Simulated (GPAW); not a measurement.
# TiCo (Pm-3m) in GPAW: a series of runs, part 2 of 2

GPAW 26.7.0. The steps go on from the part before.

### Step 3. Band structure, LDA, collinear spin, ferromagnetic start

run.py

```python
from ase import Atoms
from ase.dft.bandgap import bandgap
from ase.io import write
from ase.units import GPa
from gpaw import GPAW, PW

atoms = Atoms(['Co', 'Ti'],
              cell=[[2.98611099, 0.0, 0.0],
                    [0.0, 2.98611099, 0.0],
                    [0.0, 0.0, 2.98611099]],
              scaled_positions=[[0.5, 0.5, 0.5],
                                [0.0, 0.0, 0.0]],
              pbc=True)
atoms.set_initial_magnetic_moments([2.0, 1.0])

calc = GPAW(mode=PW(600),
            xc='LDA',
            kpts={'size': (9, 9, 9), 'gamma': True},
            occupations={'name': 'fermi-dirac', 'width': 0.05},
            nbands=23,
            convergence={'density': 1e-05, 'energy': 1e-05},
            maxiter=150,
            txt='gpaw.txt')
atoms.calc = calc
energy = atoms.get_potential_energy()
forces = atoms.get_forces()
stress = atoms.get_stress()
calc.write('gs.gpw')
write('result.traj', atoms)
print(f'Energy: {energy:.6f} eV')
print('Forces (eV/A):')
print(forces.round(4))
print('Stress (GPa):', (stress / GPa).round(3))
print('Moments:', calc.get_magnetic_moments().round(3))
print('Fermi level:', round(calc.get_fermi_level(), 4), 'eV')
print(f'Gap: {bandgap(calc)[0]:.4f} eV, direct: {bandgap(calc, direct=True)[0]:.4f} eV')

path = atoms.cell.bandpath('GXMGRX,MR', npoints=100, eps=1e-4)
bs_calc = calc.fixed_density(kpts=path, symmetry='off', nbands=33,
                             convergence={'bands': 'CBM+6.0', 'eigenstates': 1e-6}, txt='bands.txt')
bs = bs_calc.band_structure()
bs.write('bs.json')
print(f'Gap on the path: {bandgap(bs_calc)[0]:.4f} eV')
```

Potentials or basis: the program's PAW data sets (release 1.2.1) made for this functional, pw.

Started as:

```
> OMP_NUM_THREADS=1 python run.py
```

gpaw.txt:

```text
__  _  _
 | _ |_)|_||  |
 |__||  | ||/\| - 26.7.0

Input parameters:
  mode=PW(ecut=600.0),
  convergence={'density': 1e-05, 'energy': 1e-05},
  kpts=MonkhorstPack(size=(9, 9, 9), gamma=True),
  maxiter=150,
  nbands=23,
  occupations=Occupations(name='fermi-dirac', width=0.05),
  xc=XC(name='LDA')

Diagonalizing LCAO Hamiltonian
Converting LCAO to pw mode
   .------.
  /|      |
 * |      |
 | | Co   |
 | .------.
 |/      /
 Ti-----*

Atoms  # Å, Bohr magnetons
|   | symbol |        x |        y |        z |    initial magnetic moments |
|---|--------|----------|----------|----------|-----------------------------|
| 0 |     Co | 1.493055 | 1.493055 | 1.493055 | ( 0.0000,  0.0000,  2.0000) |
| 1 |     Ti | 0.000000 | 0.000000 | 0.000000 | ( 0.0000,  0.0000,  1.0000) |

Unit cell  # Å
| periodic |        x |        y |        z |  lengths |    angles |
|----------|----------|----------|----------|----------|-----------|
|      yes | 2.986111 | 0.000000 | 0.000000 | 2.986111 | 90.000000 |
|      yes | 0.000000 | 2.986111 | 0.000000 | 2.986111 | 90.000000 |
|      yes | 0.000000 | 0.000000 | 2.986111 | 2.986111 | 90.000000 |

Number of symmetries: 48
Symmetry operations  # r_c * U_cc + t_c -> r_c
|    | kind |            matrix            |
|----|------|------------------------------|
|  0 |  E   |  1, 0, 0,  0, 1, 0,  0, 0, 1 |
|  1 |  σ   |  1, 0, 0,  0, 1, 0,  0, 0,-1 |
|  2 |  σ   |  1, 0, 0,  0, 0, 1,  0, 1, 0 |
|  3 |  C4  |  1, 0, 0,  0, 0, 1,  0,-1, 0 |
|  4 |  C4  |  1, 0, 0,  0, 0,-1,  0, 1, 0 |
|  5 |  σ   |  1, 0, 0,  0, 0,-1,  0,-1, 0 |
|  6 |  σ   |  1, 0, 0,  0,-1, 0,  0, 0, 1 |
|  7 |  C2  |  1, 0, 0,  0,-1, 0,  0, 0,-1 |
|  8 |  σ   |  0, 1, 0,  1, 0, 0,  0, 0, 1 |
|  9 |  C2  |  0, 1, 0,  1, 0, 0,  0, 0,-1 |
| 10 |  C3  |  0, 1, 0,  0, 0, 1,  1, 0, 0 |
| 11 |  S6  |  0, 1, 0,  0, 0, 1, -1, 0, 0 |
| 12 |  S6  |  0, 1, 0,  0, 0,-1,  1, 0, 0 |
| 13 |  C3  |  0, 1, 0,  0, 0,-1, -1, 0, 0 |
| 14 |  C4  |  0, 1, 0, -1, 0, 0,  0, 0, 1 |
| 15 |  S4  |  0, 1, 0, -1, 0, 0,  0, 0,-1 |
| 16 |  C3  |  0, 0, 1,  1, 0, 0,  0, 1, 0 |
| 17 |  S6  |  0, 0, 1,  1, 0, 0,  0,-1, 0 |
| 18 |  σ   |  0, 0, 1,  0, 1, 0,  1, 0, 0 |
| 19 |  C4  |  0, 0, 1,  0, 1, 0, -1, 0, 0 |
| 20 |  C2  |  0, 0, 1,  0,-1, 0,  1, 0, 0 |
| 21 |  S4  |  0, 0, 1,  0,-1, 0, -1, 0, 0 |
| 22 |  S6  |  0, 0, 1, -1, 0, 0,  0, 1, 0 |
| 23 |  C3  |  0, 0, 1, -1, 0, 0,  0,-1, 0 |
[... 147 lines left out ...]

xc functional:
  name: None

convergence criteria:
- Maximum integral of absolute [dens]ity change: 1e-05 electrons / valence electron
- Maximum [total energy] change in last 3 cyles: 1e-05 eV / valence electron
- Maximum integral of absolute [eigenst]ate change: 4e-08 eV^2 / valence electron
maximum number of iterations: 150

SCF iterations
|iter     | |      energy | eigst |  dens |  magmom |
|---------|-|-------------|-------|-------|---------|
|iter:   1| |  -18.321116 | +0.20 |       |  +3.0071|
|iter:   2| |  -17.739348 | -2.00 | -0.70 |  +2.9000|
|iter:   3| |  -17.506475 | -2.42 | -0.83 |  +2.5906|
|iter:   4| |  -17.563502 | -2.08 | -0.97 |  +1.9619|
|iter:   5| |  -17.633158 | -3.44 | -1.22 |  +1.5144|
|iter:   6| |  -17.693895 | -3.07 | -1.47 |  +0.9183|
|iter:   7| |  -17.689518 | -3.35 | -1.58 |  +0.5949|
|iter:   8| |  -17.692753 | -4.20 | -2.04 |  +0.5228|
|iter:   9| |  -17.695222 | -3.79 | -2.11 |  +0.4555|
|iter:  10| |  -17.695469 | -4.91 | -2.47 |  +0.4588|
|iter:  11| |  -17.695598 | -5.57 | -2.75 |  +0.4789|
|iter:  12| |  -17.695606c| -6.80 | -3.43 |  +0.4790|
|iter:  13| |  -17.695616c| -7.03 | -3.83 |  +0.4818|
|iter:  14| |  -17.695618c| -8.13c| -4.48 |  +0.4822|
|iter:  15| |  -17.695618c| -8.08c| -4.99 |  +0.4823|
|iter:  16| |  -17.695618c| -9.21c| -5.76c|  +0.4824|

Converged in 16 steps
Energy contributions relative to reference atoms: (reference = -61012.215763)

Energy contributions:
  Kinetic:          11.182196
  Coulomb:         -10.599657
  Zero:             -0.023509
  External:          0.000000
  Xc:              -18.245122
  Entropy:          -0.019051
  Spinorbit:         0.000000
  ----------------------------
  Free energy:     -17.705144
  Extrapolated:    -17.695618

dipole moment: (-9.570541, -9.570541, -9.570541)  # |e|*Ang

Total magnetic moment: (0.000000, 0.000000, 0.482373)

Local magnetic moments
|        x |        y |         z |
|----------|----------|-----------|
| 0.000000 | 0.000000 |  0.510402 |  # Co   0
| 0.000000 | 0.000000 | -0.014309 |  # Ti   1

Fermi level: 9.835
Eigenvalues  # (at kpt = [0.000, 0.000, 0.000])
| band index |      eig [eV] | occ [0-1] |      eig [eV] | occ [0-1] |
|------------|---------------|-----------|---------------|-----------|
|          0 |       -46.720 |     1.000 |       -46.732 |     1.000 |
|        ... |               |           |               |           |
|          2 |       -23.142 |     1.000 |       -23.156 |     1.000 |
|          3 |       -23.142 |     1.000 |       -23.156 |     1.000 |
|          4 |         2.165 |     1.000 |         2.194 |     1.000 |
|          5 |         5.891 |     1.000 |         6.187 |     1.000 |
|          6 |         5.891 |     1.000 |         6.187 |     1.000 |
|          7 |         8.192 |     1.000 |         8.533 |     1.000 |
[... 8 lines left out ...]
|         16 |        18.728 |     0.000 |        18.774 |     0.000 |
|         17 |        18.728 |     0.000 |        18.774 |     0.000 |
|        ... |               |           |               |           |
|         22 |        30.979 |     0.000 |        30.963 |     0.000 |

No gap
No difference between direct/indirect transitions

Forces  # eV/Ang
|       x |        y |       z |
|---------|----------|---------|
| 0.00000 | -0.00000 | 0.00000 |  # Co   0
| 0.00000 |  0.00000 | 0.00000 |  # Ti   1

Stress tensor  # eV/Ang^3
|        x |        y |        z |
|----------|----------|----------|
| 0.094171 | 0.000000 | 0.000000 |
| 0.000000 | 0.094171 | 0.000000 |
| 0.000000 | 0.000000 | 0.094171 |

# Writing to gs.gpw (mode='')
```

It took 1.8 min on 1 thread of Arm Neoverse V1, shared host; peak memory 0.3 GiB.

What came out:

```
Free energy             : -17.7051 eV
Pressure                : -15.1 GPa
Band gap along the path : none (metal or under the smearing width)
Net moment              : 0.48 μB per cell
Site moments            : Co +0.51; Ti -0.01 μB
```

Levels at the corners of the path, in eV from the Fermi level:
Spin up:
| point | band 8 | band 9 | band 10 | band 11 | band 12 | band 13 | band 14 | band 15 |
| --- | --- | --- | --- | --- | --- | --- | --- | --- |
| Γ | -1.64 | -1.64 | -1.64 | 0.62 | 0.62 | 2.70 | 2.70 | 2.70 |
| X | -1.73 | -1.73 | -1.24 | -0.77 | -0.22 | 0.63 | 0.63 | 2.22 |
| M | -2.55 | -0.99 | -0.45 | 0.65 | 0.65 | 1.16 | 2.53 | 2.53 |
| Γ | -1.64 | -1.64 | -1.64 | 0.62 | 0.62 | 2.70 | 2.70 | 2.70 |
| R | -2.11 | -2.11 | -2.11 | -0.96 | -0.96 | 3.13 | 3.13 | 6.84 |
| X | -1.73 | -1.73 | -1.24 | -0.77 | -0.22 | 0.63 | 0.63 | 2.22 |
| M | -2.55 | -0.99 | -0.45 | 0.65 | 0.65 | 1.16 | 2.53 | 2.53 |
| R | -2.11 | -2.11 | -2.11 | -0.96 | -0.96 | 3.13 | 3.13 | 6.84 |
Spin down:
| point | band 7 | band 8 | band 9 | band 10 | band 11 | band 12 | band 13 | band 14 |
| --- | --- | --- | --- | --- | --- | --- | --- | --- |
| Γ | -3.65 | -1.30 | -1.30 | -1.30 | 0.88 | 0.88 | 2.75 | 2.75 |
| X | -2.14 | -1.36 | -1.36 | -0.85 | -0.80 | 0.32 | 0.63 | 0.63 |
| M | -2.28 | -2.28 | -0.33 | 0.03 | 0.67 | 0.67 | 1.28 | 2.65 |
| Γ | -3.65 | -1.30 | -1.30 | -1.30 | 0.88 | 0.88 | 2.75 | 2.75 |
| R | -2.27 | -2.10 | -2.10 | -2.10 | -0.30 | -0.30 | 3.11 | 3.11 |
| X | -2.14 | -1.36 | -1.36 | -0.85 | -0.80 | 0.32 | 0.63 | 0.63 |
| M | -2.28 | -2.28 | -0.33 | 0.03 | 0.67 | 0.67 | 1.28 | 2.65 |
| R | -2.27 | -2.10 | -2.10 | -2.10 | -0.30 | -0.30 | 3.11 | 3.11 |

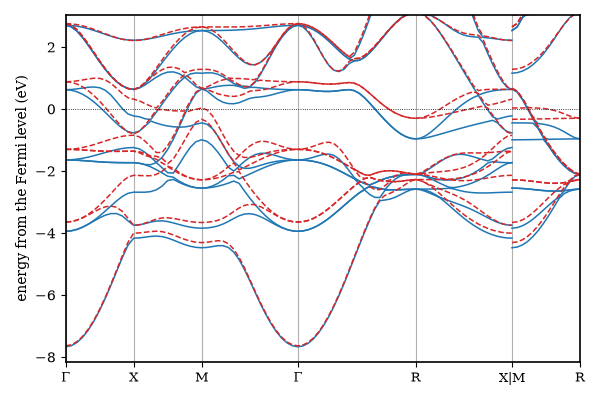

Bands along the path; spin up solid blue, spin down dashed red. Deeper bands lie below the picture.

### Step 4. The reference run

An earlier run on the cell as given: functional PBEsol; potentials or basis PAW data sets generated in the run's folder for this functional; cutoff 600 eV; basis pw; k mesh 9 × 9 × 9; occupations fermi-dirac, width 0.05 eV; collinear spin, ferromagnetic start; starting moments [2.0, 1.0] μB.

* Pressure: -8.5 GPa
* Band gap on the k mesh: none (metal or under the smearing width)
* Net moment: 0.71 μB per cell
* Site moments: Co +0.77; Ti -0.02 μB

### Step 5. Summary

```tsv
task	level	potentials or basis	band path	band points	pressure (GPa)	moment (μB)
band structure	PBEsol	PAW data sets generated in the run's folder for this functional, pw	GXMGRX,MR	100	-8.5	0.71
band structure	LDA	the program's PAW data sets (release 1.2.1) made for this functional, pw	GXMGRX,MR	100	-15.1	0.48
single point	PBEsol	PAW data sets generated in the run's folder for this functional, pw	-	-	-8.5	0.71
```

Alike in all rows: spin collinear, ferromagnetic start; cell as given; k mesh 9 × 9 × 9; cutoff (eV) 600; smearing fermi-dirac 0.05 eV.

Total energies depend on the potentials used, so only differences within one code and one set of settings carry meaning.
